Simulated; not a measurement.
Input file:

```
crystal:
  lattice:
    - [0.0, 2.99824664893, 2.99824664893]
    - [2.99824664893, 0.0, 2.99824664893]
    - [2.99824664893, 2.99824664893, 0.0]
  atoms:
    - { symbol: Lu, position: [0.0, 0.0, 0.0] }
    - { symbol: Sb, position: [0.5, 0.5, 0.5] }
kpoints:
  mp_grid: { grid: [14, 14, 14] }
scf:
  occupations: { method: fermi_dirac, width: 0.05 }
hamiltonian:
  xc: pbesol
  pseudopotentials: { kind: paw }
relax:
  f_tol: 0.002
  max_steps: 80
  cell: { p_target: 2 }
output:
  forces: true
  stress: true
  write_density: true
  write_potential: true
  elf: true
  volumetric_format: npy
```

Command:

```sh
dft run input.yaml --threads 1 --pin off --max-ram 2560MiB --backend cpu --events-out ev --progress --plain --runs-dir out
```

Below, planes, directions and counts refer to the conventional cell (a = 5.94 Å, b = 5.94 Å, c = 5.94 Å, α = 90.00°, β = 90.00°, γ = 90.00°).

The fields are those of the relaxed geometry.

Space group Fm-3m; a structure from a database of computed crystals, not necessarily the ambient phase.

Level of theory: DFT, PBEsol, PAW with the program's default frozen-core files, scalar-relativistic; relaxation of cell and atoms.

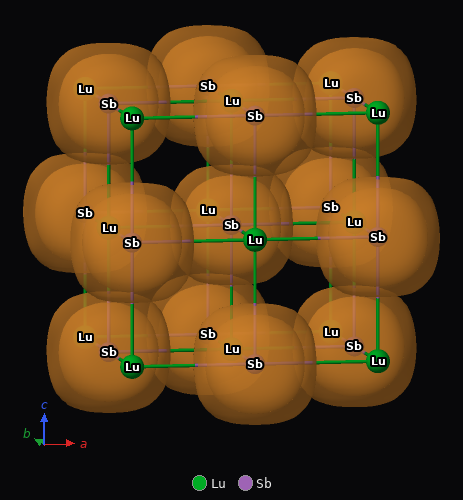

LuSb. Isosurface of the electron localisation function at 0.55 (orange), seen slightly off an axis. Core shells and regions of very low density are left out. Sticks mark near contacts.

Core electrons are frozen (PAW), and the valence fields are smoothed inside the atomic spheres.

Question: Describe the localisation domains.

Answer: At this value the surface marks out four regions wrapped around Sb (the valence shell of each), counted in one cell of 8 atoms. Regions shared between cells count once.

Values along the shortest contacts:
Lu–Sb (2.97 Å): the ELF peaks at about 0.60 in the valence shell of Sb, 1.3 Å from its nucleus, and is about 0.45 at the midpoint.

The PBEsol relaxation behind this (2 atoms in its input) took 50 s (wall time) on one thread of Arm Neoverse V1, with a peak memory of 0.43 GiB. The host was shared, so the time is rough. The program was a development build.
